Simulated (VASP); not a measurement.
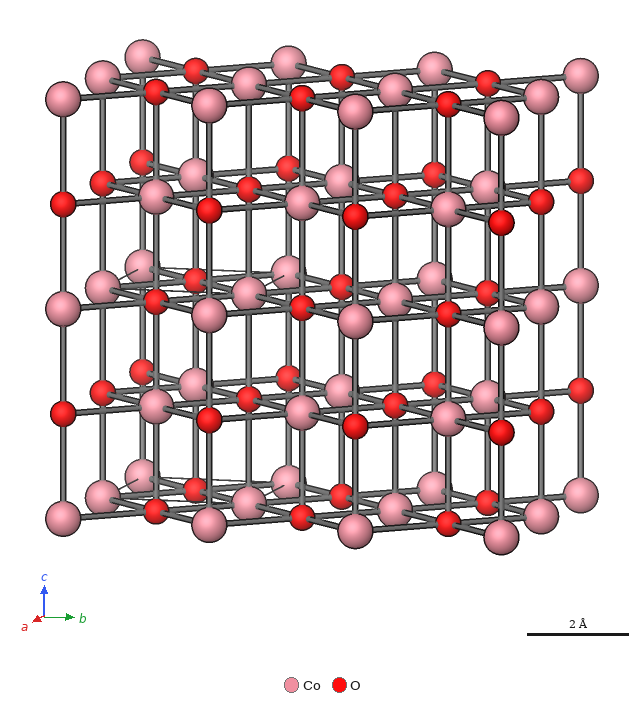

Fig. 1: The starting structure (ball-and-stick view of the cell 2 times as large as that of the calculation, set on its symmetry axes, repeated 2 × 3 × 2, seen slightly off an axis).

## CoO: geometry relaxation (part 1 of 2)

CoO (2 atoms in the cell), computed with Kohn-Sham DFT of a periodic cell, PBE, VASP PAW PBE potentials, recommended, spin-polarised (VASP 6.6.1).

The structure derives from an entry of the Crystallography Open Database. Some settings of this run were made unusual or wrong on purpose.

OSZICAR
```
N       E                     dE             d eps       ncg     rms          rms(c)
DAV:   1     0.332516468703E+02    0.33252E+02   -0.45131E+03  6704   0.682E+02
DAV:   2    -0.133113624809E+02   -0.46563E+02   -0.42361E+02  6360   0.179E+02
DAV:   3    -0.146545172470E+02   -0.13432E+01   -0.13214E+01  6848   0.323E+01
DAV:   4    -0.146613590794E+02   -0.68418E-02   -0.68396E-02  6576   0.234E+00
DAV:   5    -0.146614398812E+02   -0.80802E-04   -0.80801E-04  6708   0.254E-01    0.147E+01
DAV:   6    -0.137512369119E+02    0.91020E+00   -0.10925E+01  6128   0.543E+01    0.116E+01
DAV:   7    -0.133218986649E+02    0.42934E+00   -0.24983E+00  6544   0.323E+01    0.712E+00
DAV:   8    -0.133084206188E+02    0.13478E-01   -0.20323E-01  7180   0.791E+00    0.310E+00
DAV:   9    -0.132910502975E+02    0.17370E-01   -0.63675E-02  8828   0.397E+00    0.116E+00
DAV:  10    -0.132963957711E+02   -0.53455E-02   -0.75878E-03  6540   0.115E+00    0.506E-01
DAV:  11    -0.132954724087E+02    0.92336E-03   -0.44734E-03  8244   0.122E+00    0.114E-01
DAV:  12    -0.132956237810E+02   -0.15137E-03   -0.95085E-04  6924   0.354E-01    0.646E-02
DAV:  13    -0.132956678185E+02   -0.44038E-04   -0.11193E-04  6788   0.116E-01    0.619E-02
DAV:  14    -0.132956317574E+02    0.36061E-04   -0.39125E-06  7024   0.282E-02    0.541E-02
DAV:  15    -0.132956457467E+02   -0.13989E-04   -0.36482E-05  6900   0.139E-01    0.360E-02
DAV:  16    -0.132956418624E+02    0.38843E-05   -0.20237E-05  7880   0.596E-02    0.136E-02
DAV:  17    -0.132956441248E+02   -0.22625E-05   -0.20483E-06  6648   0.228E-02    0.929E-03
DAV:  18    -0.132956420531E+02    0.20717E-05   -0.95394E-07  6240   0.176E-02    0.176E-03
DAV:  19    -0.132956416015E+02    0.45164E-06   -0.14258E-07  3180   0.506E-03    0.126E-03
DAV:  20    -0.132956418654E+02   -0.26388E-06   -0.89208E-08  3016   0.295E-03    0.113E-03
DAV:  21    -0.132956420499E+02   -0.18458E-06   -0.16591E-08  3024   0.151E-03    0.806E-04
DAV:  22    -0.132956419534E+02    0.96543E-07   -0.84389E-09  3024   0.116E-03
   1 F= -.13295642E+02 E0= -.13281450E+02  d E =-.132956E+02  mag=     2.7139
```

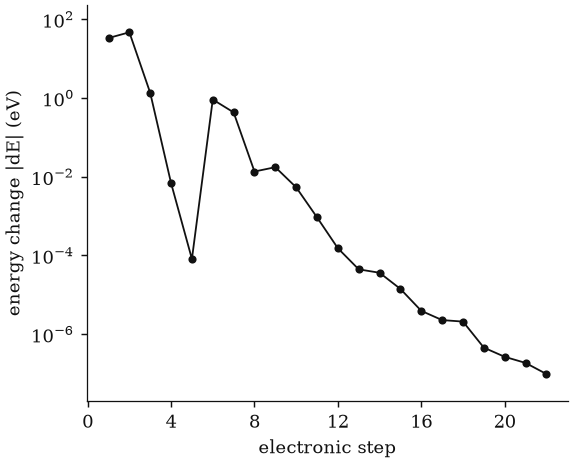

Fig. 2: Convergence of the self-consistent field: energy change |dE| against the electronic step. It takes 22 electronic steps. The density is held fixed in the first few steps, and dE rises again when its update begins.

Parts of OUTCAR
```
SYSTEM = CoO
   PREC = Low
   ENCUT = 220
   EDIFF = 1E-7
   ISMEAR = -1
   LREAL = .FALSE.
   LASPH = .TRUE.
   NELM = 55
   ISIF = 2
   ISPIN = 2
   LORBIT = 11
   GGA = PE
   IBRION = 2
   NSW = 30
   EDIFFG = -0.005

 ion  position               nearest neighbor table
   1  0.000  0.000  0.000-   2 2.09   2 2.09   2 2.09   2 2.09   2 2.11   2 2.11
   2  0.500  0.500  0.000-   1 2.09   1 2.09   1 2.09   1 2.09   1 2.11   1 2.11

  LATTYP: Found a body centered orthorhombic cell.
 ALAT       =     2.8953608448
 B/A-ratio  =     1.0416666667
 C/A-ratio  =     1.4556046538

  Lattice vectors:

 A1 = (  -1.4476804224,   1.5080004400,   2.1072503600)
 A2 = (   1.4476804224,  -1.5080004400,   2.1072503600)
 A3 = (   1.4476804224,   1.5080004400,  -2.1072503600)

Analysis of symmetry for initial positions (statically):
=====================================================================
 Subroutine PRICEL returns:
 Original cell was already a primitive cell.

 Routine SETGRP: Setting up the symmetry group for a
 body centered orthorhombic supercell.

 Subroutine GETGRP returns: Found  8 space group operations
 (whereof  8 operations were pure point group operations)
 out of a pool of  8 trial point group operations.

The static configuration has the point symmetry D_2h.

Analysis of symmetry for dynamics (positions and initial velocities):
=====================================================================
 Subroutine PRICEL returns:
 Original cell was already a primitive cell.

 Routine SETGRP: Setting up the symmetry group for a
 body centered orthorhombic supercell.

 Subroutine GETGRP returns: Found  8 space group operations
 (whereof  8 operations were pure point group operations)
 out of a pool of  8 trial point group operations.

The dynamic configuration has the point symmetry D_2h.

Analysis of structural, dynamic, and magnetic symmetry:
=====================================================================
 Subroutine PRICEL returns:
 Original cell was already a primitive cell.

 Routine SETGRP: Setting up the symmetry group for a
 body centered orthorhombic supercell.

 Subroutine GETGRP returns: Found  8 space group operations
 (whereof  8 operations were pure point group operations)
 out of a pool of  8 trial point group operations.

The overall configuration has the point symmetry D_2h.

 Subroutine INISYM returns: Found  8 space group operations
 (whereof  8 operations are pure point group operations),
 and found     1 'primitive' translations

----------------------------------------------------------------------------------------

                                     Primitive cell

  volume of cell :      18.4014

  direct lattice vectors                    reciprocal lattice vectors
    -1.447680422  1.508000440  2.107250360     0.000000000  0.331564890  0.237276030
     1.447680422 -1.508000440  2.107250360     0.345380094  0.000000000  0.237276030
     1.447680422  1.508000440 -2.107250360     0.345380094  0.331564890  0.000000000

  length of vectors
     2.968223039  2.968223039  2.968223039     0.407719500  0.419031411  0.478772060

  position of ions in fractional coordinates (direct lattice)
     0.000000000  0.000000000  0.000000000
     0.500000000  0.500000000  0.000000000

  ion indices of the primitive-cell ions
   primitive index   ion index
                 1           1
                 2           2

----------------------------------------------------------------------------------------

 KPOINTS: regular mesh

Automatic generation of k-mesh.
 Grid dimensions read from file:
 generate k-points for:    9    9    9

 Generating k-lattice:

  Cartesian coordinates                     Fractional coordinates (reciprocal lattice)
     0.000000000  0.036840543  0.026364003     0.111111111  0.000000000 -0.000000000
     0.038375566  0.000000000  0.026364003     0.000000000  0.111111111  0.000000000
     0.038375566  0.036840543  0.000000000    -0.000000000  0.000000000  0.111111111

  Length of vectors
     0.045302167  0.046559046  0.053196896

  Shift w.r.t. Gamma in fractional coordinates (k-lattice)
     0.000000000  0.000000000  0.000000000

 Subroutine IBZKPT returns following result:
 ===========================================

 Found    125 irreducible k-points:

 Following reciprocal coordinates:
            Coordinates               Weight
  0.000000  0.000000  0.000000      1.000000
  0.111111  0.000000  0.000000      4.000000
  0.222222  0.000000 -0.000000      4.000000
  0.333333 -0.000000  0.000000      4.000000
  0.444444  0.000000 -0.000000      4.000000
  0.000000  0.111111 -0.000000      4.000000
  0.111111  0.111111 -0.000000      8.000000
  0.222222  0.111111 -0.000000      8.000000
  0.333333  0.111111 -0.000000      8.000000
  0.444444  0.111111 -0.000000      8.000000
 -0.444444  0.111111  0.000000      8.000000
 -0.333333  0.111111 -0.000000      8.000000
 -0.222222  0.111111  0.000000      8.000000
 -0.111111  0.111111 -0.000000      4.000000
  0.000000  0.222222 -0.000000      4.000000
  0.111111  0.222222 -0.000000      8.000000
  0.222222  0.222222 -0.000000      8.000000
  0.333333  0.222222 -0.000000      8.000000
  0.444444  0.222222 -0.000000      8.000000
 -0.444444  0.222222  0.000000      8.000000
 -0.333333  0.222222 -0.000000      8.000000
 -0.222222  0.222222 -0.000000      4.000000
 -0.111111  0.222222 -0.000000      8.000000
  0.000000  0.333333  0.000000      4.000000
 [... further k-points ...]
   k-points           NKPTS =    125   k-points in BZ     NKDIM =    125   number of bands    NBANDS=     12
   number of dos      NEDOS =    301   number of ions     NIONS =      2
   total plane-waves  NPLWV =   1728
   dimension x,y,z NGX =    12 NGY =   12 NGZ =   12
   dimension x,y,z NGXF=    18 NGYF=   18 NGZF=   18
   ions per type =               1   1
   NGX,Y,Z   is equivalent  to a cutoff of   6.72,  6.72,  6.72 a.u.
   NGXF,Y,Z  is equivalent  to a cutoff of  10.08, 10.08, 10.08 a.u.
 SYSTEM =  CoO
   PREC   = low       normal or accurate (medium, high low for compatibility)
   ISTART =      0    job   : 0-new  1-cont  2-samecut
   ICHARG =      2    charge: 1-file 2-atom 10-const
   ISPIN  =      2    spin polarized calculation?
   LNONCOLLINEAR =      F non collinear calculations
   LSORBIT =      F    spin-orbit coupling
   LASPH  =      T    aspherical Exc in radial PAW
   ENCUT  =  220.0 eV  16.17 Ry    4.02 a.u.   3.59  3.59  3.59*2*pi/ulx,y,z
   NELM   =     55;   NELMIN=  2; NELMDL= -5     # of ELM steps
   EDIFF  = 0.1E-06   stopping-criterion for ELM
   LREAL  =      F    real-space projection
   EDIFFG = -.5E-02   stopping-criterion for IOM
   NSW    =     30    number of steps for IOM
   IBRION =      2    ionic relax: 0-MD 1-quasi-New 2-CG
   NFREE  =      1    steps in history (QN), initial steepest desc. (CG)
   ISIF   =      2    stress and relaxation
   ISYM   =      2    0-nonsym 1-usesym 2-fastsym
   POTIM  = 0.5000    time-step for ionic-motion
   TEBEG  =    0.0;   TEEND  =   0.0 temperature during run
   PSTRESS=    0.0 pullay stress
   NELECT =      15.0000    total number of electrons
   NUPDOWN=      -1.0000    fix difference up-down
   EMIN   =  10.00;   EMAX   =-10.00  energy-range for DOS
   EFERMI =   0.00;   METHOD = LEGACY
   ISMEAR =    -1;   SIGMA  =   0.05  broadening in eV -4-tet -1-fermi 0-gaus
   EFERMI_NEDOS =   21; number of points for ismear=-14 and -15
   IALGO  =     38    algorithm
   IMIX   =      4    mixing-type and parameters
     AMIX     =   0.40;   BMIX     =  1.00
     AMIX_MAG =   1.60;   BMIX_MAG =  1.00
  volume/ion in A,a.u.               =       9.20        62.09
  Fermi-wavevector in a.u.,A,eV,Ry     =   1.529285  2.889930 31.820125  2.338713
  Thomas-Fermi vector in A             =   2.636927
   LORBIT       =     11    0 simple, 1 ext, 2 COOP (PROOUT), +10 PAW based schemes
   GGA     = PE    functional components
   LHFCALC =     F    Hartree Fock is set to
   AEXX    =    0.0000 exact exchange contribution
   IVDW    =     0    specifies the selected vdW correction
   LEPSILON=     F    determine dielectric tensor
   LRPA    =     F    only Hartree local field effects (RPA)
 conjugate gradient relaxation of ions
 spin polarized calculation
  energy-cutoff  :      220.00
  volume of cell :       18.40
 maximum number of plane-waves:       146
   NGX =  7   NGY =  7   NGZ =  7

 number of electron      14.9999709 magnetization       2.7139907

 Free energy of the ion-electron system (eV)
  ---------------------------------------------------
  ext. energy  EPLUGINS =         0.00000000
  ---------------------------------------------------
  free energy    TOTEN  =       -13.29564195 eV

  energy without entropy =      -13.26725798  energy(sigma->0) =      -13.28144996

 E-fermi :   8.4906     XC(G=0): -12.6750     alpha+bet :-14.5222
```

Run time: the PBE relaxation behind this (2 atoms in its input) took 18 s (wall time) on one MPI rank of AMD EPYC 7R13 (Zen 3). Command: `mpirun -np 1 vasp_std > vasp.out`. The host was shared, so the time is rough.
